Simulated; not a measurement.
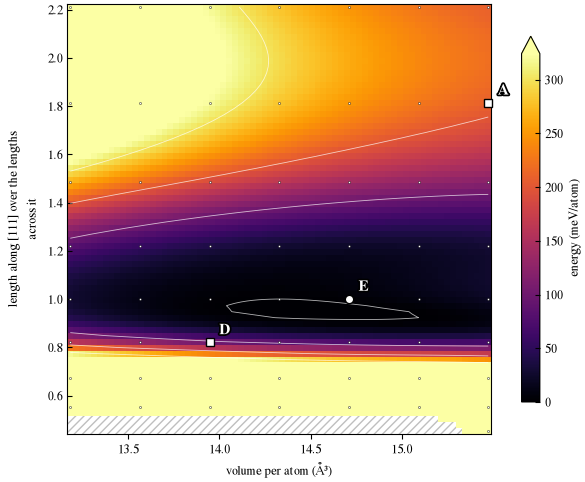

Zn (Im-3m, No. 229; 1 atom in the cell). 
- The energy is mapped over volume and the cell's shape.
- The first coordinate is: volume per atom; the second: length along [111] over the lengths across it, relative to the cubic cell.
- Nothing is relaxed (symmetry fixes all fractional coordinates).
- The grid has 7 × 9 points. At 6 points there is no value (left out of the scan, as a rule where atoms come close).
- Points are written as (first, second).
- Energies: meV/atom, counted from the lowest grid point.
- Level of theory: DFT PBEsol, scalar-relativistic, plane waves, PAW. Settings: cutoff 520 eV, k-mesh 22×22×22, gaussian smearing 0.15 eV, no spin polarisation.

Drawn: a smooth colour map with a few white contour lines, dots at the grid points, one colour for all values above the top of the scale, hatched blanks where no value was computed, lettered points. Between grid points the surface is interpolated.

Which space group has the cell at each letter?

A: R-3m; D: R-3m; E: Im-3m.

Rank the lettered points by energy, lowest first.

E (2.4 meV/atom), D (111 meV/atom), A (209 meV/atom).

Timing: the run behind this took 5.9 min on one thread of AMD EPYC 9R14 (Zen 4). Command: `dft run input.yaml --threads 1 --pin off --max-ram 2048MiB --backend cpu --events-out ev --progress --plain --runs-dir out`. The host was shared with other jobs. The program was a development build.
